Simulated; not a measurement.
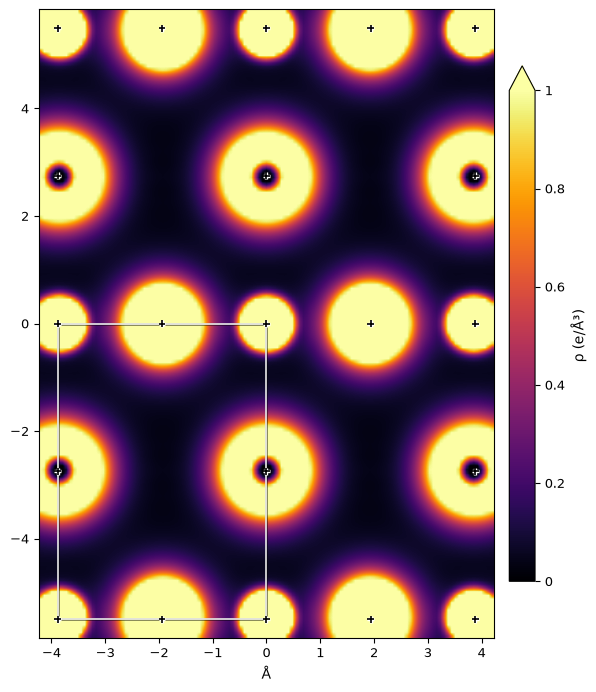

The valence electron density on a plane through atoms (crosses mark nuclei in the plane).

Theory: DFT PBE, scalar-relativistic, plane waves, PAW.

Candidates:
A. Li3ClO, a = 3.89 Å, b = 3.89 Å, c = 3.89 Å, α = 90.00°, β = 90.00°, γ = 90.00°. Space group Pm-3m.
B. K2S, a = 7.23 Å, b = 7.23 Å, c = 7.23 Å, α = 90.00°, β = 90.00°, γ = 90.00°. Space group Fm-3m; changed on purpose from its base cell (volume × 0.91); computed pressure about 2 GPa in this cell.

**Which system is this?**

Candidate A: Li3ClO on the (101̄) plane of the conventional cell, which holds Li, Cl and O. Li–O (1.94 Å): ρ at the midpoint is about 0.41 e/Å³. Li–Cl (2.75 Å): ρ is about 0.15 e/Å³ halfway.

Timing: of two timed runs behind this, the shorter needed 1.5 s of wall time and the longer 2.6 s, on 1 to 2 threads of Intel Xeon 6975P-C (Granite Rapids) or Intel Xeon Platinum 8375C (Ice Lake). Shared hosts; development build.
